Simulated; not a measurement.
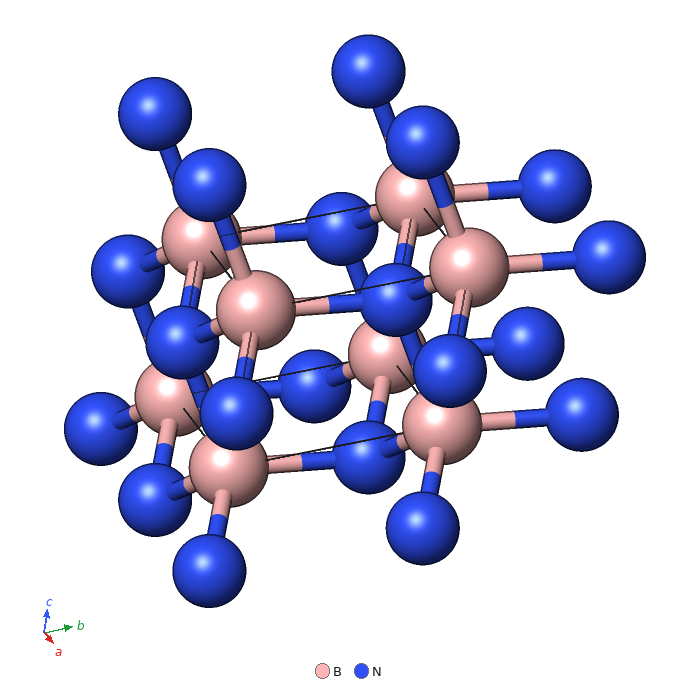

Ball-and-stick drawing of the structure, looking slightly off an axis. The frame is the simulation cell; atoms at its boundary are shown with their periodic copies. A few atoms beyond the faces are included.

Input deck:
```yaml
crystal:
  lattice:
    - [0.0, 1.8107190047, 1.8107190047]
    - [1.8107190047, 0.0, 1.8107190047]
    - [1.8107190047, 1.8107190047, 0.0]
  atoms:
    - { symbol: B, position: [0.0, 0.0, 0.0] }
    - { symbol: "N", position: [0.75, 0.75, 0.75] }
basis:
  ecutwfc: 420
kpoints:
  mp_grid: { grid: [12, 12, 12] }
hamiltonian:
  xc: pbe
scf:
  occupations: { method: fixed }
output:
  eigenvalues: true
phonons:
  method: dfpt
  dielectric: true
  rigid_motions: translations
  eigenvectors: true
```
Run as:
```sh
dft run input.yaml --threads 1 --pin off --max-ram 3072MiB --backend cpu --events-out ev --progress --plain --runs-dir out
```

Electronic-structure method: DFT PBE, scalar-relativistic, plane waves, PAW. Parameters: E_cut = 420 eV, a 12×12×12 grid in reciprocal space, no spin polarisation.

Metal or not?

An insulator at this level, with a gap of 4.47 eV on the k-mesh (the true edges may lie between mesh points, so the gap can be somewhat smaller).

Give the high-frequency dielectric constant.

ε∞ averages 4.6.

It goes back to a structure listed in the Materials Project. The cell was then strained or its atoms displaced on purpose. The program was used for an electronic-structure calculation on it.

A run of the PBE phonon calculation behind this took 14 s on one thread of Arm Neoverse V1, with a peak memory of 0.37 GiB. The host was shared with other jobs. The program was a development build.
